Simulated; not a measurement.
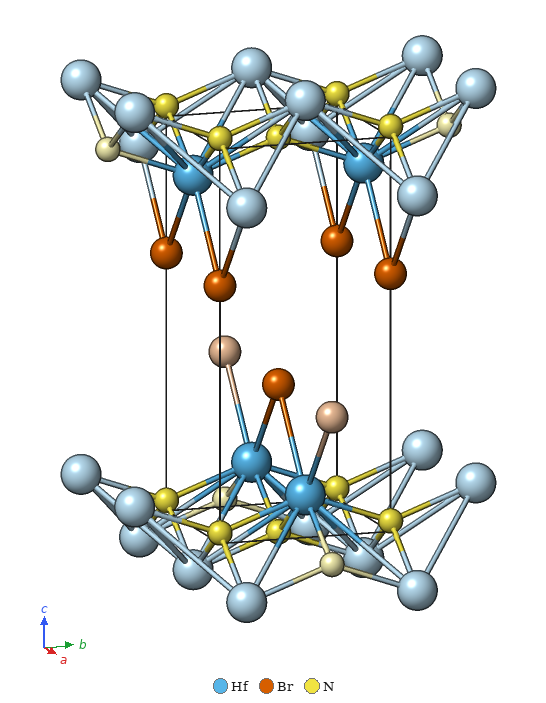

The image is a ball-and-stick drawing of a crystal, viewed slightly off an axis. Thin lines show the conventional unit cell, with boundary atoms drawn in all their periodic places. Neighbours across the faces are drawn wherever a bond reaches them, in fainter colours.

HfBrN, space group Pmmn (No. 59), a = 3.559 Å, b = 3.860 Å, c = 8.638 Å, α = 90.00°, β = 90.00°, γ = 90.00°. Its origin is a structure as deposited in the Crystallography Open Database. The cell was then strained or its atoms displaced on purpose. It was run through an electronic-structure code as a DFT input.

This one geometry was computed with an electronic-structure code (DFT, plane waves, PAW) at three levels of theory: HSE06, PBE and r2SCAN.

Question: Which level gives the highest pressure at this volume, and what does that say about its equilibrium volume?

Answer: Highest: PBE (8.6 GPa), which points to the largest equilibrium volume. Lowest, with the smallest volume: HSE06 (6.9 GPa) and r2SCAN (6.6 GPa). Levels within 0.5 GPa of each other can't be told apart.

Question: How does the band gap change with the level of theory?

Answer: PBE: a gap of 2.60 eV, direct; r2SCAN: a gap of 3.03 eV, direct; HSE06: a gap of 3.77 eV, direct.

Question: Collect the results in a table.

Answer:
| level | cutoff (eV) | k-mesh of the run's cell | gap (eV) | pressure (GPa) |
| --- | --- | --- | --- | --- |
| HSE06 | 420 | 4×4×2 | 3.77 | 6.9 |
| PBE | 420 | 8×6×4 | 2.60 | 8.6 |
| r2SCAN | 500 | 8×6×4 | 3.03 | 6.6 |

Gaps are taken on the k-mesh or band path of each run.

Wall times with 6 atoms in the input: PBE single point, 5.7 s; r2SCAN single point, 15 s; HSE06 single point, 71 s. They ran on 4 threads of Arm Neoverse V1. Launch command: `dft run input.yaml --threads 4 --pin off --max-ram 4608MiB --backend cpu --events-out ev --progress --plain --runs-dir out`. The times give a sense of scale, and aren't a controlled comparison. The hosts were shared, and the program was a development build.
